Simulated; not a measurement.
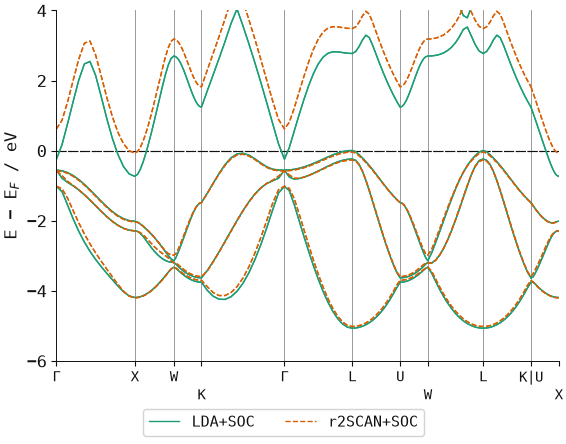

Band structures of rocksalt CdSe, space group Fm-3m, 2 atoms in the primitive cell (cubic a = 5.748 Å), by two methods on the same cell. Each is counted from its own Fermi level.

How do the methods compare?

Answer. Both give a metal. Levels within 1 eV of the Fermi level in either run differ by 0.19 eV on average and by 0.86 eV at most (at Γ).

Settings. LDA+SOC: built-in PAW, spin-orbit coupling, no magnetisation, 6×6×6 k mesh, 420 eV cutoff, Fermi-Dirac smearing of 0.05 eV. r2SCAN+SOC: built-in PAW, spin-orbit coupling, no magnetisation, 6×6×6 k mesh, 500 eV cutoff, Fermi-Dirac smearing of 0.05 eV.

Bands are joined in order of energy. The cell is at −6 GPa in LDA+SOC and −2 GPa in r2SCAN+SOC. The PAW data sets were made with another functional. The k mesh is thin for a metal, so its Fermi level is uncertain. The usual form of CdSe is wurtzite or zincblende. LDA+SOC: a semilocal functional can make such a compound a metal by letting its bands overlap. r2SCAN+SOC: the bands overlap only a little at an even electron count, and semilocal functionals can close small gaps, so the real material need not be a metal.

Wall time of the runs with 2 atoms in the input: LDA band structure with spin-orbit coupling, 17 s; r2SCAN band structure with spin-orbit coupling, 52 s. They ran on 2 threads of Arm Neoverse V1. This isn't a like-for-like benchmark. The hosts were shared, and the program was a development build.
